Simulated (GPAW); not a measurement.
# TiAl3 (Pm-3m) in GPAW: further runs

Aim: see how the results for TiAl3 move with the level of theory and the settings. Levels: PBEsol+D3(BJ), PBEsol+D3(BJ)+ATM, PBEsol+D4. Tasks: relaxation of cell and atoms.

Everything below comes from runs of GPAW 26.7.0. Logs are shortened: lines on timing, memory, paths and dates and some standing lists are left out, and cuts for length are marked. The log counts tension as positive stress, the text compression.

### Step 1. Starting point

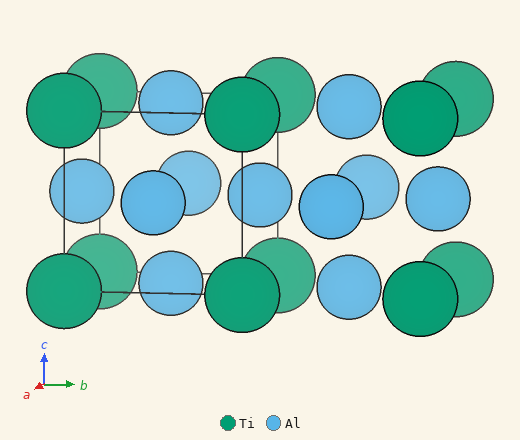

The structure, seen slightly off an axis (titanium teal, aluminium blue).

The cell comes from a database or a generator and needn't be the stable form of this composition.

### Step 2. Relaxation of cell and atoms, PBEsol+D3(BJ)

File run.py:

```python
from ase import Atoms
from ase.calculators.mixing import SumCalculator
from ase.filters import FrechetCellFilter
from ase.io import write
from ase.optimize import BFGS
from dftd3.ase import DFTD3
from gpaw import GPAW, PW, setup_paths

setup_paths.insert(0, '.')

atoms = Atoms(['Ti', 'Al', 'Al', 'Al'],
              cell=[[3.95567125, 0.0, 0.0],
                    [0.0, 3.95567125, 0.0],
                    [0.0, 0.0, 3.95567125]],
              scaled_positions=[[0.0, 0.0, 0.0],
                                [0.0, 0.5, 0.5],
                                [0.5, 0.0, 0.5],
                                [0.5, 0.5, 0.0]],
              pbc=True)

calc = GPAW(mode=PW(600),
            xc='PBEsol',
            kpts={'size': (7, 7, 7), 'gamma': True},
            occupations={'name': 'fermi-dirac', 'width': 0.05},
            nbands=23,
            convergence={'density': 1e-05, 'forces': 0.0001},
            maxiter=150,
            txt='gpaw.txt')
atoms.calc = SumCalculator([calc, DFTD3(method='pbesol', damping='d3bj')])
opt = BFGS(FrechetCellFilter(atoms), trajectory='relax.traj', logfile='-')
done = opt.run(fmax=0.02, steps=60)
calc.write('gs.gpw')
write('result.traj', atoms)
print('Converged:', done)
print('Cell:', atoms.cell.cellpar().round(4))
print('Volume:', round(atoms.get_volume(), 4))
print(atoms.get_scaled_positions().round(5))
```

Potentials or basis: PAW data sets generated in the run's folder for this functional, pw.

On the command line:

```bash
> gpaw-setup -f PBEsol Al Ti
> OMP_NUM_THREADS=1 python run.py
```

gpaw.txt:

```text
__  _  _
 | _ |_)|_||  |
 |__||  | ||/\| - 26.7.0

Input parameters:
  mode=PW(ecut=600.0),
  convergence={'density': 1e-05, 'forces': 0.0001},
  kpts=MonkhorstPack(size=(7, 7, 7), gamma=True),
  maxiter=150,
  nbands=23,
  occupations=Occupations(name='fermi-dirac', width=0.05),
  xc=XC(name='PBEsol')

Diagonalizing LCAO Hamiltonian
Converting LCAO to pw mode
   .---------.
  /|         |
 * |         |
 | |         |
 |Al         |
 | .--Al-----.
 |/    Al   /
 Ti--------*

Atoms  # Å, Bohr magnetons
|   | symbol |        x |        y |        z |    initial magnetic moments |
|---|--------|----------|----------|----------|-----------------------------|
| 0 |     Ti | 0.000000 | 0.000000 | 0.000000 | ( 0.0000,  0.0000,  0.0000) |
| 1 |     Al | 0.000000 | 1.977836 | 1.977836 | ( 0.0000,  0.0000,  0.0000) |
| 2 |     Al | 1.977836 | 0.000000 | 1.977836 | ( 0.0000,  0.0000,  0.0000) |
| 3 |     Al | 1.977836 | 1.977836 | 0.000000 | ( 0.0000,  0.0000,  0.0000) |

Unit cell  # Å
| periodic |        x |        y |        z |  lengths |    angles |
|----------|----------|----------|----------|----------|-----------|
|      yes | 3.955671 | 0.000000 | 0.000000 | 3.955671 | 90.000000 |
|      yes | 0.000000 | 3.955671 | 0.000000 | 3.955671 | 90.000000 |
|      yes | 0.000000 | 0.000000 | 3.955671 | 3.955671 | 90.000000 |

Number of symmetries: 48
Symmetry operations  # r_c * U_cc + t_c -> r_c
|    | kind |            matrix            |
|----|------|------------------------------|
|  0 |  E   |  1, 0, 0,  0, 1, 0,  0, 0, 1 |
|  1 |  σ   |  1, 0, 0,  0, 1, 0,  0, 0,-1 |
|  2 |  σ   |  1, 0, 0,  0, 0, 1,  0, 1, 0 |
|  3 |  C4  |  1, 0, 0,  0, 0, 1,  0,-1, 0 |
|  4 |  C4  |  1, 0, 0,  0, 0,-1,  0, 1, 0 |
|  5 |  σ   |  1, 0, 0,  0, 0,-1,  0,-1, 0 |
|  6 |  σ   |  1, 0, 0,  0,-1, 0,  0, 0, 1 |
|  7 |  C2  |  1, 0, 0,  0,-1, 0,  0, 0,-1 |
|  8 |  σ   |  0, 1, 0,  1, 0, 0,  0, 0, 1 |
|  9 |  C2  |  0, 1, 0,  1, 0, 0,  0, 0,-1 |
| 10 |  C3  |  0, 1, 0,  0, 0, 1,  1, 0, 0 |
| 11 |  S6  |  0, 1, 0,  0, 0, 1, -1, 0, 0 |
| 12 |  S6  |  0, 1, 0,  0, 0,-1,  1, 0, 0 |
| 13 |  C3  |  0, 1, 0,  0, 0,-1, -1, 0, 0 |
| 14 |  C4  |  0, 1, 0, -1, 0, 0,  0, 0, 1 |
| 15 |  S4  |  0, 1, 0, -1, 0, 0,  0, 0,-1 |
| 16 |  C3  |  0, 0, 1,  1, 0, 0,  0, 1, 0 |
| 17 |  S6  |  0, 0, 1,  1, 0, 0,  0,-1, 0 |
| 18 |  σ   |  0, 0, 1,  0, 1, 0,  1, 0, 0 |
| 19 |  C4  |  0, 0, 1,  0, 1, 0, -1, 0, 0 |
| 20 |  C2  |  0, 0, 1,  0,-1, 0,  1, 0, 0 |
| 21 |  S4  |  0, 0, 1,  0,-1, 0, -1, 0, 0 |
[... 198 lines left out ...]
|          2 |       -24.713 |     2.000 |
|          3 |       -24.713 |     2.000 |
|          4 |        -2.421 |     2.000 |
|          5 |         5.298 |     2.000 |
|          6 |         5.298 |     2.000 |
|          7 |         6.236 |     2.000 |
[... 8 lines left out ...]
|         16 |        14.114 |     0.000 |
|         17 |        14.114 |     0.000 |
|        ... |               |           |
|         22 |        17.114 |     0.000 |

No gap
No difference between direct/indirect transitions

Stress tensor  # eV/Ang^3
|        x |        y |        z |
|----------|----------|----------|
| 0.002841 | 0.000000 | 0.000000 |
| 0.000000 | 0.002841 | 0.000000 |
| 0.000000 | 0.000000 | 0.002841 |

Forces  # eV/Ang
|       x |       y |       z |
|---------|---------|---------|
| 0.00000 | 0.00000 | 0.00000 |  # Ti   0
| 0.00000 | 0.00000 | 0.00000 |  # Al   1
| 0.00000 | 0.00000 | 0.00000 |  # Al   2
| 0.00000 | 0.00000 | 0.00000 |  # Al   3

Interpolating wave functions to new cell

         Al
            Al
              Al
       Ti

Atoms  # Å, Bohr magnetons
|   | symbol |         x |         y |         z |    initial magnetic moments |
|---|--------|-----------|-----------|-----------|-----------------------------|
| 0 |     Ti | -0.000000 | -0.000000 | -0.000000 | ( 0.0000,  0.0000,  0.0000) |
| 1 |     Al | -0.000000 |  1.974586 |  1.974586 | ( 0.0000,  0.0000,  0.0000) |
| 2 |     Al |  1.974586 | -0.000000 |  1.974586 | ( 0.0000,  0.0000,  0.0000) |
| 3 |     Al |  1.974586 |  1.974586 | -0.000000 | ( 0.0000,  0.0000,  0.0000) |

Unit cell  # Å
| periodic |         x |         y |         z |  lengths |    angles |
|----------|-----------|-----------|-----------|----------|-----------|
|      yes |  3.949172 | -0.000000 |  0.000000 | 3.949172 | 90.000000 |
|      yes | -0.000000 |  3.949172 | -0.000000 | 3.949172 | 90.000000 |
|      yes |  0.000000 | -0.000000 |  3.949172 | 3.949172 | 90.000000 |

Number of symmetries: 48
Symmetry operations  # r_c * U_cc + t_c -> r_c
|    | kind |            matrix            |
|----|------|------------------------------|
|  0 |  E   |  1, 0, 0,  0, 1, 0,  0, 0, 1 |
|  1 |  σ   |  1, 0, 0,  0, 1, 0,  0, 0,-1 |
|  2 |  σ   |  1, 0, 0,  0, 0, 1,  0, 1, 0 |
|  3 |  C4  |  1, 0, 0,  0, 0, 1,  0,-1, 0 |
|  4 |  C4  |  1, 0, 0,  0, 0,-1,  0, 1, 0 |
|  5 |  σ   |  1, 0, 0,  0, 0,-1,  0,-1, 0 |
|  6 |  σ   |  1, 0, 0,  0,-1, 0,  0, 0, 1 |
|  7 |  C2  |  1, 0, 0,  0,-1, 0,  0, 0,-1 |
|  8 |  σ   |  0, 1, 0,  1, 0, 0,  0, 0, 1 |
|  9 |  C2  |  0, 1, 0,  1, 0, 0,  0, 0,-1 |
| 10 |  C3  |  0, 1, 0,  0, 0, 1,  1, 0, 0 |
| 11 |  S6  |  0, 1, 0,  0, 0, 1, -1, 0, 0 |
| 12 |  S6  |  0, 1, 0,  0, 0,-1,  1, 0, 0 |
| 13 |  C3  |  0, 1, 0,  0, 0,-1, -1, 0, 0 |
| 14 |  C4  |  0, 1, 0, -1, 0, 0,  0, 0, 1 |
| 15 |  S4  |  0, 1, 0, -1, 0, 0,  0, 0,-1 |
| 16 |  C3  |  0, 0, 1,  1, 0, 0,  0, 1, 0 |
| 17 |  S6  |  0, 0, 1,  1, 0, 0,  0,-1, 0 |
| 18 |  σ   |  0, 0, 1,  0, 1, 0,  1, 0, 0 |
| 19 |  C4  |  0, 0, 1,  0, 1, 0, -1, 0, 0 |
| 20 |  C2  |  0, 0, 1,  0,-1, 0,  1, 0, 0 |
| 21 |  S4  |  0, 0, 1,  0,-1, 0, -1, 0, 0 |
[... 197 lines left out ...]
|          2 |       -24.653 |     2.000 |
|          3 |       -24.653 |     2.000 |
|          4 |        -2.399 |     2.000 |
|          5 |         5.338 |     2.000 |
|          6 |         5.338 |     2.000 |
|          7 |         6.283 |     2.000 |
[... 8 lines left out ...]
|         16 |        14.189 |     0.000 |
|         17 |        14.189 |     0.000 |
|        ... |               |           |
|         22 |        17.205 |     0.000 |

No gap
No difference between direct/indirect transitions

Stress tensor  # eV/Ang^3
|         x |         y |         z |
|-----------|-----------|-----------|
| -0.000603 |  0.000000 |  0.000000 |
|  0.000000 | -0.000603 |  0.000000 |
|  0.000000 |  0.000000 | -0.000603 |

Forces  # eV/Ang
|       x |        y |       z |
|---------|----------|---------|
| 0.00000 |  0.00000 | 0.00000 |  # Ti   0
| 0.00000 |  0.00000 | 0.00000 |  # Al   1
| 0.00000 | -0.00000 | 0.00000 |  # Al   2
| 0.00000 |  0.00000 | 0.00000 |  # Al   3

Interpolating wave functions to new cell

         Al
            Al
              Al
       Ti

Atoms  # Å, Bohr magnetons
|   | symbol |         x |         y |         z |    initial magnetic moments |
|---|--------|-----------|-----------|-----------|-----------------------------|
| 0 |     Ti | -0.000000 |  0.000000 | -0.000000 | ( 0.0000,  0.0000,  0.0000) |
| 1 |     Al |  0.000000 |  1.948842 |  1.948842 | ( 0.0000,  0.0000,  0.0000) |
| 2 |     Al |  1.948842 | -0.000000 |  1.948842 | ( 0.0000,  0.0000,  0.0000) |
| 3 |     Al |  1.948842 |  1.948842 | -0.000000 | ( 0.0000,  0.0000,  0.0000) |

Unit cell  # Å
| periodic |        x |         y |         z |  lengths |    angles |
|----------|----------|-----------|-----------|----------|-----------|
|      yes | 3.897684 |  0.000000 |  0.000000 | 3.897684 | 90.000000 |
|      yes | 0.000000 |  3.897684 | -0.000000 | 3.897684 | 90.000000 |
|      yes | 0.000000 | -0.000000 |  3.897684 | 3.897684 | 90.000000 |

Number of symmetries: 48
Symmetry operations  # r_c * U_cc + t_c -> r_c
|    | kind |            matrix            |
|----|------|------------------------------|
|  0 |  E   |  1, 0, 0,  0, 1, 0,  0, 0, 1 |
|  1 |  σ   |  1, 0, 0,  0, 1, 0,  0, 0,-1 |
|  2 |  σ   |  1, 0, 0,  0, 0, 1,  0, 1, 0 |
|  3 |  C4  |  1, 0, 0,  0, 0, 1,  0,-1, 0 |
|  4 |  C4  |  1, 0, 0,  0, 0,-1,  0, 1, 0 |
|  5 |  σ   |  1, 0, 0,  0, 0,-1,  0,-1, 0 |
|  6 |  σ   |  1, 0, 0,  0,-1, 0,  0, 0, 1 |
|  7 |  C2  |  1, 0, 0,  0,-1, 0,  0, 0,-1 |
|  8 |  σ   |  0, 1, 0,  1, 0, 0,  0, 0, 1 |
|  9 |  C2  |  0, 1, 0,  1, 0, 0,  0, 0,-1 |
| 10 |  C3  |  0, 1, 0,  0, 0, 1,  1, 0, 0 |
| 11 |  S6  |  0, 1, 0,  0, 0, 1, -1, 0, 0 |
| 12 |  S6  |  0, 1, 0,  0, 0,-1,  1, 0, 0 |
| 13 |  C3  |  0, 1, 0,  0, 0,-1, -1, 0, 0 |
| 14 |  C4  |  0, 1, 0, -1, 0, 0,  0, 0, 1 |
| 15 |  S4  |  0, 1, 0, -1, 0, 0,  0, 0,-1 |
| 16 |  C3  |  0, 0, 1,  1, 0, 0,  0, 1, 0 |
| 17 |  S6  |  0, 0, 1,  1, 0, 0,  0,-1, 0 |
| 18 |  σ   |  0, 0, 1,  0, 1, 0,  1, 0, 0 |
| 19 |  C4  |  0, 0, 1,  0, 1, 0, -1, 0, 0 |
| 20 |  C2  |  0, 0, 1,  0,-1, 0,  1, 0, 0 |
| 21 |  S4  |  0, 0, 1,  0,-1, 0, -1, 0, 0 |
[... 197 lines left out ...]
|          2 |       -24.161 |     2.000 |
|          3 |       -24.161 |     2.000 |
|          4 |        -2.224 |     2.000 |
|          5 |         5.661 |     2.000 |
|          6 |         5.661 |     2.000 |
|          7 |         6.661 |     2.000 |
[... 8 lines left out ...]
|         16 |        14.800 |     0.000 |
|         17 |        14.800 |     0.000 |
|        ... |               |           |
|         22 |        17.951 |     0.000 |

No gap
No difference between direct/indirect transitions

Stress tensor  # eV/Ang^3
|         x |         y |         z |
|-----------|-----------|-----------|
| -0.030668 | -0.000000 | -0.000000 |
| -0.000000 | -0.030668 | -0.000000 |
| -0.000000 | -0.000000 | -0.030668 |

Forces  # eV/Ang
|       x |        y |        z |
|---------|----------|----------|
| 0.00000 |  0.00000 |  0.00000 |  # Ti   0
| 0.00000 |  0.00000 |  0.00000 |  # Al   1
| 0.00000 | -0.00000 |  0.00000 |  # Al   2
| 0.00000 |  0.00000 | -0.00000 |  # Al   3

# Writing to gs.gpw (mode='')
```

Run time: 45 s. Hardware: 1 thread of Arm Neoverse V2, shared host; peak memory 0.2 GiB.

What came out:

| Item | Value |
| --- | --- |
| Free energy | -22.6231 eV |
| Relaxed volume | 14.80 Å³/atom |
| Relaxed cell | a = 3.898 Å, b = 3.898 Å, c = 3.898 Å, α = 90.00°, β = 90.00°, γ = 90.00° |
| Space group after relaxing (to 0.05 Å) | Pm-3m (No. 221) |
| Energy gained by relaxing | 9.0 meV/atom |
| Ionic steps | 3 |
| Pressure after relaxing | 0.2 GPa |
| Band gap on the k mesh | none (metal or under the smearing width) |
| Dispersion energy per atom | -0.430 eV |

The path:
```
step  energy change (eV)  largest force (eV/Å)  pressure (GPa)  volume (Å³)
   1              0.0000                0.0000           -4.77        61.90
   2             -0.0082                0.0000           -4.26        61.59
   3             -0.0360                0.0000            0.21        59.21
```

Final structure:
```
Ti Al
1.0
     3.89768    0.00000    0.00000
     0.00000    3.89768    0.00000
     0.00000    0.00000    3.89768
Ti Al
1 3
Direct
  0.00000 0.00000 0.00000
  0.00000 0.50000 0.50000
  0.50000 0.00000 0.50000
  0.50000 0.50000 0.00000
```

Caveat: later steps reuse the first step's grids; pairwise dispersion overbinds metals, which lowers pressure and volume.

### Step 3. Relaxation of cell and atoms, PBEsol+D3(BJ)+ATM

Edit run.py of step 2 so:

```diff
@@ -28,3 +28,3 @@
             txt='gpaw.txt')
-atoms.calc = SumCalculator([calc, DFTD3(method='pbesol', damping='d3bj')])
+atoms.calc = SumCalculator([calc, DFTD3(damping='d3bj', params_tweaks=dict(method='pbesol', atm=True))])
 opt = BFGS(FrechetCellFilter(atoms), trajectory='relax.traj', logfile='-')
```

Potentials or basis: PAW data sets generated in the run's folder for this functional, pw.

On the command line:

```bash
> gpaw-setup -f PBEsol Al Ti
> OMP_NUM_THREADS=1 python run.py
```

It took 46 s on 1 thread of Arm Neoverse V2, shared host; peak memory 0.2 GiB.

The run converged. Its results:

| Property | Result |
| --- | --- |
| Free energy | -22.4925 eV |
| Relaxed volume | 14.89 Å³/atom |
| Relaxed cell | a = 3.906 Å, b = 3.906 Å, c = 3.906 Å, α = 90.00°, β = 90.00°, γ = 90.00° |
| Space group after relaxing (to 0.05 Å) | Pm-3m (No. 221) |
| Energy gained by relaxing | 6.7 meV/atom |
| Ionic steps | 3 |
| Pressure after relaxing | 0.2 GPa |
| Band gap on the k mesh | none (metal or under the smearing width) |
| Dispersion energy per atom | -0.395 eV |

Step by step:
```
step  energy change (eV)  largest force (eV/Å)  pressure (GPa)  volume (Å³)
   1              0.0000                0.0000           -4.15        61.90
   2             -0.0061                0.0000           -3.70        61.63
   3             -0.0266                0.0000            0.16        59.58
```

Final structure:
```
Ti Al
1.0
     3.90568    0.00000    0.00000
     0.00000    3.90568    0.00000
     0.00000    0.00000    3.90568
Ti Al
1 3
Direct
  0.00000 0.00000 0.00000
  0.00000 0.50000 0.50000
  0.50000 0.00000 0.50000
  0.50000 0.50000 0.00000
```

Levels at points of the mesh, in eV from the Fermi level:
| k point | band 6 | band 7 | band 8 | band 9 | band 10 | band 11 | band 12 | band 13 | band 14 | band 15 |
| --- | --- | --- | --- | --- | --- | --- | --- | --- | --- | --- |
| (0.00, 0.00, 0.00) | -3.27 | -3.27 | -2.28 | -2.28 | -2.28 | 0.08 | 0.08 | 0.08 | 0.59 | 4.32 |

Caveat: later steps reuse the first step's grids; pairwise dispersion overbinds metals, which lowers pressure and volume.

(Part 1 of 2 ends here.)
